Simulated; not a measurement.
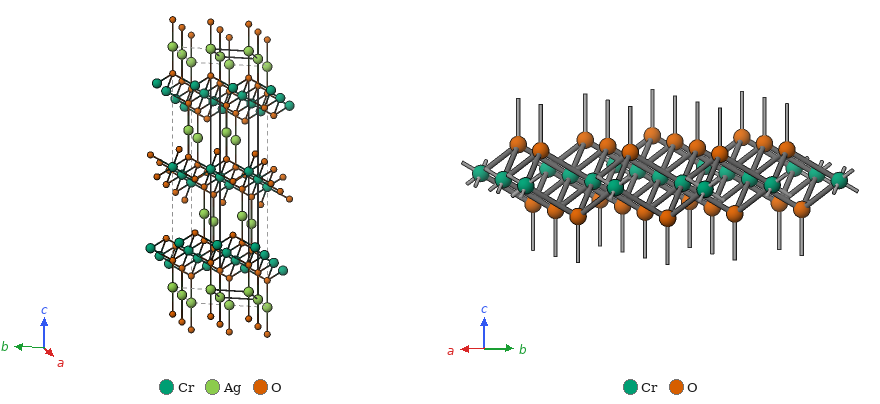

Left: the structure. Right: its underlying net. Nodes are coloured by element. Short stubs are edges that leave the cut-out.

CrAgO2 (space group R-3m, No. 166): a calculation's input that goes back to an entry of the Crystallography Open Database (an earlier step may have relaxed or displaced it).

Bonds are taken as Ag–O below 2.3 Å and Cr–O below 2.2 Å; no other contact counts. The graph is simplified in the usual way: terminal and isolated atoms are pruned, two-connected atoms become edges.

The result is a binodal (4,6)-connected, three-periodic net: O is a 4-connected node; Cr is a 6-connected node, in the ratio 2:1. Ag becomes part of the edges. It is a single net, without interpenetration.

```tsv
node	links	point symbol	coordination sequence
O	4	4^3.6^3	4 15 27 49 76 108 144 193
Cr	6	4^6.6^6.8^3	6 12 30 50 74 108 150 186
```

Cost: the run behind this (4 atoms in its input) needed 10 min of wall time on one thread (processor not recorded). The program was a development build.
